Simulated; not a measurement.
Geometry relaxation of C

The run: geometry relaxation of C (slab, 6 atoms in the cell). Method and program: DFT PBE+D3(BJ), scalar-relativistic, plane waves, PAW, no spin polarisation.

The structure derives from an entry of the Crystallography Open Database. The input holds or restrains some coordinates. It belongs to a series of runs on one base structure; here: clean slab, lower half held. Figures and captions count atoms from 1; the log counts them from 0 in places.

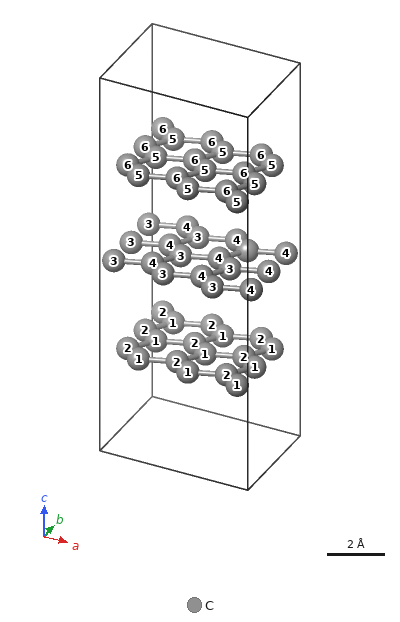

*The input geometry (ball-and-stick view of the 3 × 3 repeat of the cell, with the vacuum cut short, seen slightly off an axis; atoms are numbered from 1 in the order of the input).*

Near neighbours in the crystal (not all of them lie inside the picture): C has 3 C at 1.42 Å.

**Results in brief**

```tsv
quantity	value
outcome	converged under the restraints of the input
electrons treated	24
free energy	−1506.3762 eV
work function, top face	4.27 eV
work function, bottom face	4.27 eV
Fermi energy	0.499 eV
gap on the k-point mesh	none (metallic)
final volume	125.15 Å³
work function (upper face)	4.27 eV
largest force (length of the vector) at the end, held atoms and coordinates included	0.006 eV/Å
hardware	1 thread of AMD EPYC (Zen 3), 24 GiB of memory available, shared host
wall time	15 s
peak memory	0.42 GiB
```

**Notes**

Warnings of the run: the exchange-correlation potential is rough where the density is thin.

**The input**
```yaml
crystal:
  lattice:
    - [2.4656258772, 0.0, 0.0]
    - [-1.2328129386, 2.1341717661, 0.0]
    - [0.0, 0.0, 23.7842702874]
  atoms:
    - { symbol: C, position: [0.6666996623, 0.3333993245, 0.3573790534] }
    - { symbol: C, position: [0.3333003377, 0.6666006755, 0.3573790534] }
    - { symbol: C, position: [0.1666996623, 0.3333993245, 0.5] }
    - { symbol: C, position: [0.8333003377, 0.6666006755, 0.5] }
    - { symbol: C, position: [0.6666996623, 0.3333993245, 0.6426209466] }
    - { symbol: C, position: [0.3333003377, 0.6666006755, 0.6426209466] }
basis:
  ecutwfc: 420
kpoints:
  mp_grid: { grid: [12, 12, 1] }
hamiltonian:
  xc: pbe
  dispersion: d3bj
scf:
  occupations: { method: gaussian, width: 0.05 }
output:
  forces: true
  eigenvalues: true
  write_density: true
  write_potential: true
  elf: true
  volumetric_format: npy
relax:
  adjacent_minimum: "off"
  f_tol: 0.03
  max_steps: 70
  constraints: [{ sites: [0, 1] }]
efield:
  axis: 3
  dipole_correction: true
  ramp_width: 0.04
```

Launch command:
```bash
dft run input.yaml --threads 1 --pin off --max-ram 2560MiB --backend cpu --events-out ev --progress --plain --runs-dir out
```

**What the program printed**
```
Engine: dft, x86_64-unknown-linux-gnu
Pseudopotentials: kind: paw
Pseudopotential: C, paw, valence charge 4, recommended cutoff 420 eV (normal), C.paw
Functional definition: PBE
  parameter kappa = 0.804
  parameter beta = 0.06672455060314922
  exchange = pbe_x(kappa = kappa, mu = beta*pi^2/3)
  correlation = pbe_c(beta = beta)
Crystal: 6 atoms, lattice volume = 125.154 Å³
Basis set: ecut = 420 eV, 2353 PW (Γ), exchange–correlation on 36×36×320 points (8 copies of the dense FFT grid, shifted against one another)
Bands: 18, of which v1, the nominal top of the filled ones, is band 12 counted from 1 (11 counted from 0)
Symmetry: 4 space group operations
k-points: 43 of 144
Non-local potential: C, projectors of the file, l = 0: 2, l = 1: 2, l = 2: 1
PAW form: soft (Blöchl's): semilocal exchange-correlation on the pseudo side does not see the compensation charge
PAW one-centre angular grid: C, 110 points (default); XC on 64 Gauss nodes
Initial density: superposition of atomic densities (neutral atoms: chi_scale 0, normalization atom), corrected by the library's trained network
Initial wavefunctions: pseudopotential atomic-orbital guess
Functional: x = pbe(κ = 0.804, μ = 0.2195149727645171), c = pbe(β = 0.06672455060314922)
SCF iter   1: F=—  HF=-1506.374813 eV  |F-HF|=—  |Δ(HF+E_count)|=         —  Δρ=2.05e-3  dr2=5.38e-3  ethr=1.77e-3  p=0.000 e·Å  D=7.74e-14 V/Å  ΔV_dip=-0.00 eV  dr2_dipole=1.78e-7  V_vac-E_F(+/−)=4.48/4.48 eV  ⟨swp⟩=7.8  Hψ=4758  notcnv=0
efield: sawtooth ramp at fractional position 0.9800 (placed from the atoms, in the widest stretch of the axis that holds none; the zero of the levels goes with the place), width 0.0400; the density the first Hamiltonian is built on has a dipole p = 0.000 e·Å; the dipole correction subtracts the counter field D = 7.74e-14 V/Å, which shifts the + side's vacuum level by -0.00 eV against the − side's; the planar-averaged density in the ramp window peaks in size at 1.3e-5 e/Å³
preconditioner: auto → LDOS  [metal: Δε(μ)=0.000 eV  Ē_g=15.093 eV  σ=0.050 eV  W_gap=0.00  n_scr=14 (ndim 8)  ℏωp=16.3 eV  f_vac=0.563  D(μ)=0.63/eV (n_scr^D=6)  β→1.0]
SCF iter   2: F=—  HF=-1506.376429 eV  |F-HF|=—  |Δ(HF+E_count)|=   1.62e-3  Δρ=5.91e-4  dr2=1.36e-3  ethr=2.24e-5  p=-0.000 e·Å  D=-8.29e-6 V/Å  ΔV_dip=0.00 eV  dr2_dipole=3.88e-8  V_vac-E_F(+/−)=4.25/4.25 eV  ⟨swp⟩=3.1  Hψ=1922  notcnv=0  defer=48
SCF iter   3: F=—  HF=-1506.376603 eV  |F-HF|=—  |Δ(HF+E_count)|=   1.74e-4  Δρ=4.54e-4  dr2=1.77e-3  ethr=5.68e-6  p=-0.000 e·Å  D=-8.52e-6 V/Å  ΔV_dip=0.00 eV  dr2_dipole=1.54e-8  V_vac-E_F(+/−)=4.29/4.29 eV  ⟨swp⟩=2.1  Hψ=1507  notcnv=0  defer=46
SCF iter   4: F=—  HF=-1506.376296 eV  |F-HF|=—  |Δ(HF+E_count)|=   3.07e-4  Δρ=1.82e-4  dr2=2.66e-4  ethr=5.68e-6  p=-0.000 e·Å  D=-6.91e-6 V/Å  ΔV_dip=0.00 eV  dr2_dipole=7.19e-9  V_vac-E_F(+/−)=4.28/4.28 eV  ⟨swp⟩=1.8  Hψ=969  notcnv=0  defer=44
iter 5 did not close the SCF: its close was put off for the readings that it lacked (scf_convergence_deferred on its scf_iter line)
SCF iter   5: F=-1506.376238 eV  HF=-1506.376250 eV  |F-HF|=1.24e-5  |Δ(HF+E_count)|=   4.54e-5  Δρ=4.18e-5  dr2=1.36e-5  ethr=1.11e-6  p=-0.000 e·Å  D=-6.08e-6 V/Å  ΔV_dip=0.00 eV  dr2_dipole=3.57e-9  V_vac-E_F(+/−)=4.27/4.27 eV  ⟨swp⟩=1.9  Hψ=900  notcnv=0  defer=44
SCF iter   6: F=-1506.376248 eV  HF=-1506.376248 eV  |F-HF|=2.57e-8  |Δ(HF+E_count)|=   2.38e-6  Δρ=4.87e-6  dr2=9.43e-8  ethr=5.67e-8  p=-0.000 e·Å  D=-3.97e-6 V/Å  ΔV_dip=0.00 eV  dr2_dipole=1.68e-9  V_vac-E_F(+/−)=4.27/4.27 eV  ⟨swp⟩=16.6  Hψ=6997  notcnv=0
SCF 1 converged in 6 iterations: F = -1506.376248 eV  dr2 = 9.43e-8
  greatest PAW one-centre occupation: 0.673 electrons in one spin orbital (limit 2), on the C atom at site 3 (counted from 0), in its partial waves of l = 0
relax step   1: F+E_penalty+E_count = -1506.37624794 eV  Δ(F+E_penalty+E_count) = +0.000e0 eV  max|allowed force component| = 5.834e-3 eV/Å  Δτ_max = 0.0000 Å  (6 SCF iters, dr2 threshold 2.25e-5 eV, accepted)
Initial density: handed on by an earlier stage of this run
Initial wavefunctions: those handed on with the density
iter 1 solved again at ethr=4.15e-10 eV; its pass at ethr=3.10e-3 eV (dr2=9.95e-8 eV) is discarded
SCF iter   1: F=—  HF=-1506.376177 eV  |F-HF|=—  |Δ(HF+E_count)|=         —  Δρ=4.86e-6  dr2=9.99e-8  ethr=4.15e-10  p=-0.000 e·Å  D=-3.97e-6 V/Å  ΔV_dip=0.00 eV  dr2_dipole=1.69e-9  V_vac-E_F(+/−)=4.27/4.27 eV  ⟨swp⟩=1.0  Hψ=2580  notcnv=0
efield: sawtooth ramp at fractional position 0.9800 (handed on by an earlier solve), width 0.0400; the density the first Hamiltonian is built on has a dipole p = -0.000 e·Å; the dipole correction subtracts the counter field D = -3.97e-6 V/Å, which shifts the + side's vacuum level by +0.00 eV against the − side's; the planar-averaged density in the ramp window peaks in size at 6.7e-8 e/Å³
preconditioner: auto → LDOS  [metal: Δε(μ)=0.001 eV  Ē_g=15.066 eV  σ=0.050 eV  W_gap=0.01  n_scr=14 (ndim 8)  ℏωp=16.3 eV  f_vac=0.562  D(μ)=0.63/eV (n_scr^D=6)  β→1.0]
SCF iter   2: F=—  HF=-1506.376248 eV  |F-HF|=—  |Δ(HF+E_count)|=   7.13e-5  Δρ=6.87e-6  dr2=4.23e-7  ethr=4.15e-10  p=-0.000 e·Å  D=-2.29e-6 V/Å  ΔV_dip=0.00 eV  dr2_dipole=5.00e-10  V_vac-E_F(+/−)=4.27/4.27 eV  ⟨swp⟩=13.5  Hψ=6021  notcnv=0
iter 3 did not close the SCF: its close was put off until two iterations running show no level that it waits for move by more than its bar (scf_convergence_deferred on its scf_iter line)
SCF iter   3: F=-1506.376248 eV  HF=-1506.376248 eV  |F-HF|=1.72e-9  |Δ(HF+E_count)|=   4.75e-8  Δρ=1.12e-6  dr2=3.81e-9  ethr=4.15e-10  p=-0.000 e·Å  D=-1.92e-6 V/Å  ΔV_dip=0.00 eV  dr2_dipole=3.69e-10  V_vac-E_F(+/−)=4.27/4.27 eV  ⟨swp⟩=9.1  Hψ=5546  notcnv=0
SCF iter   4: F=-1506.376248 eV  HF=-1506.376248 eV  |F-HF|=1.45e-10  |Δ(HF+E_count)|=   4.51e-9  Δρ=2.16e-7  dr2=3.17e-10  ethr=1.59e-11  p=-0.000 e·Å  D=-1.13e-6 V/Å  ΔV_dip=0.00 eV  dr2_dipole=1.31e-10  V_vac-E_F(+/−)=4.27/4.27 eV  ⟨swp⟩=7.3  Hψ=4639  notcnv=0
SCF 2 converged in 4 iterations: F = -1506.376248 eV  dr2 = 3.17e-10
  greatest PAW one-centre occupation: 0.673 electrons in one spin orbital (limit 2), on the C atom at site 2 (counted from 0), in its partial waves of l = 0
relax step   2: F+E_penalty+E_count = -1506.37624800 eV  Δ(F+E_penalty+E_count) = -6.230e-8 eV  max|allowed force component| = 5.771e-3 eV/Å  Δτ_max = 0.0000 Å  (4 SCF iters, accepted)
```

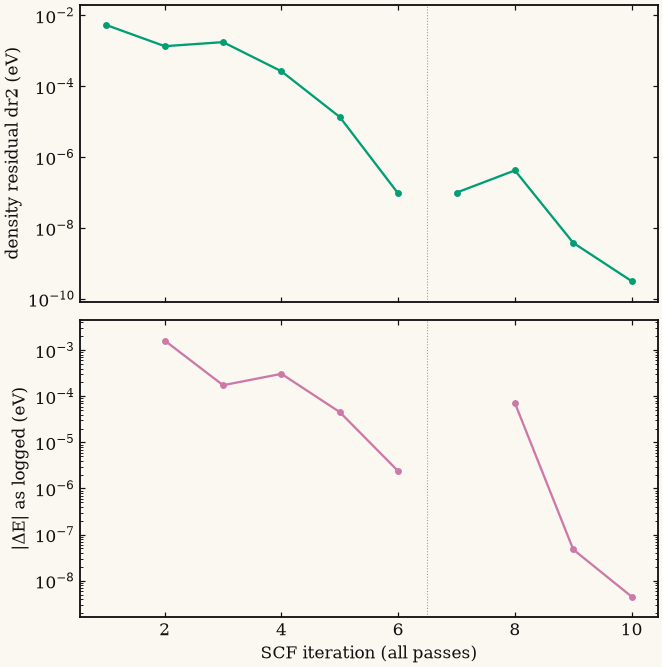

*Convergence of the self-consistent field: density residual dr2 and size of the energy change against the SCF iteration. The dotted lines part the SCF passes of the relaxation: geometry steps, rejected trials and re-solves on a re-selected basis.*

The passes take 6 and 4 iterations.

```
WARN: The output density's exchange-correlation potential varies sharply where the density is thin. Do not read a vacuum level from v_tot or v_xc, or from such a field of the output density. On a cell that repeats whose density bears no net charge and no dipole along the vacuum's axis use v_es (v_loc + v_h of the components); under efield.dipole_correction with no amplitude use v_es + v_field, which holds any external_charges[].barrier, or the levels of the report's work_function block, which leave it out; under a non-zero efield.amplitude the vacuum is tilted and has no level; on a cell that repeats and bears such a dipole with no correction it is tilted too, and efield.dipole_correction with no amplitude gives each side of its ramp a level where efield: is served; in a cell that repeats whose density bears a net charge (total_charge, or a fill off its count) it is curved and has none; of a slab under crystal.periodic whose density bears no net charge use v_es, which has a level on each side, short of where the two are joined; of another it falls or rises all the way out and has none; of a slab beside external_charges read slab_vacuum_level instead, which it has where they leave it neutral. The grid or the basis barely resolves most such structure, and the values can differ between equally converged runs; as a rule a tighter scf.convergence.dr2_threshold does not remove it. Where the density itself ripples (under the LDA too) a higher basis.ecutwfc lessens it. The files hold the spikes' plane waves up to the density's cutoff. Files: v_tot_of_output_density and the like, and their columns of v_z.tsv (output.write_potential); v_xc_of_output_density and the like, and their columns of v_comp_z.tsv (output.write_potential_components). Measured: with its Gaussian average of σ = 0.25 Å subtracted twice, the exchange-correlation potential is over 0.1 eV at 45 of the grid points where the equally averaged density (valence and model cores) is under 1e-3 e/Å³, and 0.225 eV at the most among them, at an averaged density of 4.0e-8 e/Å³. The input density's (outcome.potential() and, of a run that writes arrays, v_tot and v_xc) is over 0.1 eV, so measured, at 6 points of its own thin density, 0.105 eV at the most. See output.write_potential in the manual, Limitations
SCF converged after 4 iterations
Free energy (F): -1506.376248 eV
Harris-Foulkes:  -1506.376248 eV  (|F-HF|=1.45e-10)
Internal energy: -1506.375464 eV  (E = F + TS)
E sigma→0 (E₀):  -1506.375856 eV
Entropy (-TS):   -0.000784 eV (-0.131 meV/atom)
Fermi energy:    0.499038 eV
Dipole field:    D = 0.000018 V/Å  (p = 0.000013 e·Å, saw-weighted, corrected)
Work function:   Φ+ = 4.2717 eV   Φ− = 4.2721 eV
Levels:          The Fermi level and band energies are counted from a zero that moves with the ramp; work functions are not
--- Per-component energies (eV) ---
  E_band       = -207.424055
  E_kinetic    = 545.484057
  E_local      = -14699.687574  (includes V_loc(G=0)·N_el)
  E_nonlocal   = 163.820494
  E_hartree    = 7090.185897
  E_xc         = -288.009278
  E_vxc        = -356.584540  (∫ρ·V_xc dr)
  E_paw        = -596.070045  (= ΣΔE_a)
  E_vpaw       = -40.828470  (= ΣTr[D̂ρ^β])
  E_aug_tail   = 0.000045  (compensation charges beyond the density's cutoff)
  E_efield     = 0.000000  (sawtooth field / dipole correction)
  E_vefield    = 0.000000  (∫n·V_field dr)
  E_ewald      = 6278.682989
  E_disp       = -0.782048  (pairwise vdW)
  E_smearing   = -0.000784  (= −TS)
  E_closure    = -0.000000  (closes the sum)
  Σ components = -1506.376248   (vs F -1506.376248, Δ=0.00e0)
--- Forces (eV/Å), atoms counted from 1 ---
  atom   1  C      0.00000000    -0.00578184    -0.00138190
  atom   2  C      0.00000000     0.00578184    -0.00138190
  atom   3  C      0.00000000    -0.00570662    -0.00000068
  atom   4  C      0.00000000     0.00570662    -0.00000068
  atom   5  C      0.00000000    -0.00577090     0.00138262
  atom   6  C      0.00000000     0.00577090     0.00138262
  max |Σ_I F_I| component: 7.30e-8 eV/Å
--- Band table (eV; the first three rows and the last of 43) ---
  k-point 0: bands = ["-19.1191", "-19.0232", "-18.9239", "-7.7488", "-7.1321", "-6.4436", "-2.5473", "-2.5382", "-2.5304", "-2.5281", "-2.5238", "-2.5209", "3.9813", "4.1743", "5.0045", "5.9948", "5.9972", "7.6822"]
  k-point 1: bands = ["-18.9540", "-18.8591", "-18.7608", "-7.5492", "-6.9359", "-6.2519", "-3.1869", "-3.1802", "-3.1689", "-2.8880", "-2.8779", "-2.8626", "4.2020", "4.3970", "5.2293", "6.2019", "6.2208", "7.8976"]
  k-point 2: bands = ["-18.4605", "-18.3685", "-18.2731", "-6.9548", "-6.3525", "-5.6825", "-4.8372", "-4.8202", "-4.7992", "-3.6850", "-3.6733", "-3.6564", "4.8637", "5.0642", "5.9034", "6.8211", "6.8906", "8.5244"]
  k-point 42: bands = ["-14.8104", "-14.7413", "-14.6692", "-10.0766", "-10.0297", "-9.9788", "-8.4926", "-8.4596", "-8.4229", "-2.6978", "-2.2454", "-1.7692", "2.9328", "3.3159", "3.7193", "9.8338", "9.9650", "10.7013"]
--- Relaxed structure (2 steps of the walk, 2 accepted, 0 SCFs on fresh bases) ---
  F+E_penalty+E_count = -1506.37624800 eV   max|allowed force component| = 5.771e-3 eV/Å
  atoms:
    - { symbol: C, position: [0.6666996622500001, 0.3333993245, 0.35737905340000004] }
    - { symbol: C, position: [0.33330033775, 0.6666006755, 0.35737905340000004] }
    - { symbol: C, position: [0.16669966225, 0.3333993245, 0.5] }
    - { symbol: C, position: [0.8333003377500001, 0.6666006755, 0.5] }
    - { symbol: C, position: [0.6666996622500001, 0.3333993245, 0.6426209466] }
    - { symbol: C, position: [0.33330033775, 0.6666006755, 0.6426209466] }
```

**Trajectory as extended XYZ (Å, eV, eV/Å), 2 frames, from step=1 to step=2**
```
6
Lattice="2.4656 0.0000 0.0000 -1.2328 2.1342 0.0000 0.0000 0.0000 23.7843" Properties=species:S:1:pos:R:3:forces:R:3 step=1 energy=-1506.37625
C     1.2328    0.7115    8.5000    0.0000  -0.0057  -0.0014
C     0.0000    1.4226    8.5000    0.0000   0.0057  -0.0014
C     0.0000    0.7115   11.8921    0.0000  -0.0058   0.0000
C     1.2328    1.4226   11.8921    0.0000   0.0058   0.0000
C     1.2328    0.7115   15.2843    0.0000  -0.0057   0.0014
C     0.0000    1.4226   15.2843    0.0000   0.0057   0.0014
6
Lattice="2.4656 0.0000 0.0000 -1.2328 2.1342 0.0000 0.0000 0.0000 23.7843" Properties=species:S:1:pos:R:3:forces:R:3 step=2 energy=-1506.37625
C     1.2328    0.7115    8.5000    0.0000  -0.0058  -0.0014
C     0.0000    1.4226    8.5000    0.0000   0.0058  -0.0014
C     0.0000    0.7115   11.8921    0.0000  -0.0057   0.0000
C     1.2328    1.4226   11.8921    0.0000   0.0057   0.0000
C     1.2328    0.7115   15.2843    0.0000  -0.0058   0.0014
C     0.0000    1.4226   15.2843    0.0000   0.0058   0.0014
```

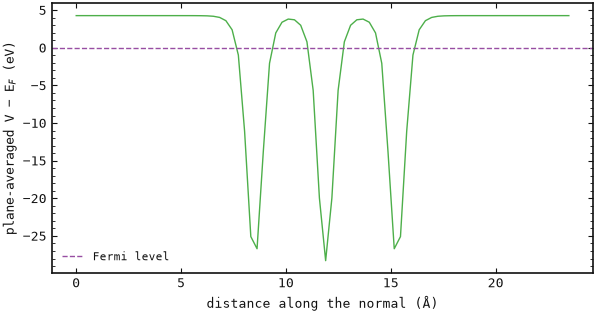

*Plane average of the electrostatic potential energy of an electron across the cell, from the Fermi level.*

The vacuum level lies 4.27 eV above the Fermi level.

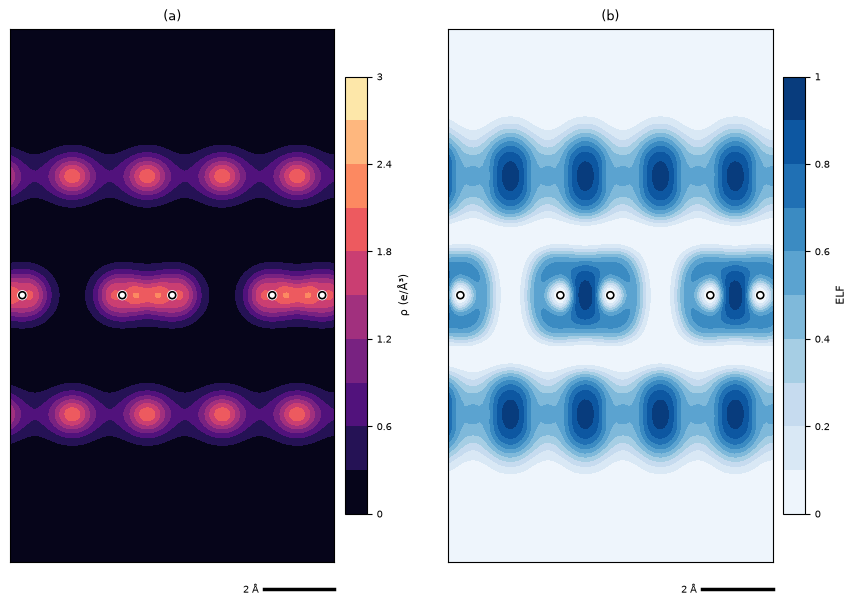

*(a) valence electron density; (b) electron localisation function on the (110) plane of the calculation cell, a cut from vacuum to vacuum. Circles mark the nuclei in the plane (C).*

Atoms in the plane: C. C–C (1.42 Å): ρ at the midpoint is about 2 e/Å³; the ELF peaks at about 0.95 between the atoms, as expected for localised, shared-pair bonding. The density dies away to nearly zero in the vacuum. In a PAW calculation such maps are meaningful between the atoms, not at the nuclei.

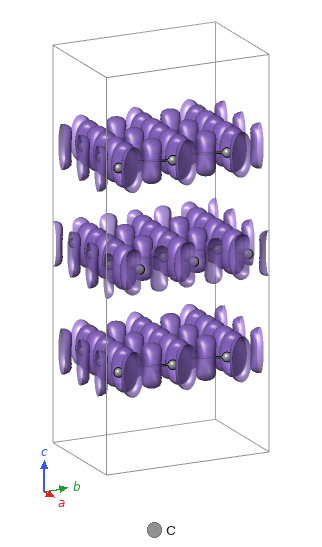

*Isosurface of the ELF at 0.75 (purple), seen slightly off an axis. Only the valence region is drawn (cores and ρ < 0.01 e/Å³ removed). Sticks mark near contacts.*

Counts are for one cell; the picture repeats the cell along the surface. Profiles from the grid: C–C (1.42 Å): the ELF peaks at about 0.95 between the atoms, which marks a covalent bond.
